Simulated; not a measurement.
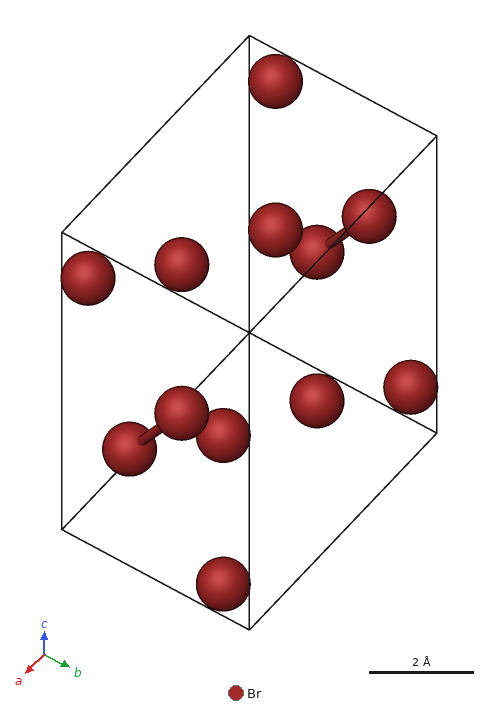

Structure drawing (ball-and-stick), viewed along [111]. One conventional unit cell is framed, with atoms on its boundary repeated.

Lattice: a = 6.235 Å, b = 4.452 Å, c = 8.684 Å, α = 90.00°, β = 90.00°, γ = 90.00°.

The composition is Br.

Question: What are the crystal system and the lattice centring?

Answer: Base-centred orthorhombic.

Question: What is Br bonded to?

Answer: One Br at about 2.2 Å.

Question: Does the bonding give isolated units, chains, sheets or a framework?

Answer: The bonds build separate Br2 groups.

It derives from a measured structure from the Crystallography Open Database. The cell was then strained or its atoms displaced on purpose. The program was used for an electronic-structure calculation on it.

At this level of theory the cell isn't at rest (force components up to 1.3 eV/Å), so its distances can differ from those at equilibrium, the more so the softer the solid.

Cost: the PBEsol single point behind this (4 atoms in its input) took 13 s of wall time on one thread (processor not recorded). Command: `dft run input.yaml --threads 1 --pin off --max-ram 1331MiB --backend cpu --events-out ev --progress --plain --runs-dir out`. The program was a development build.
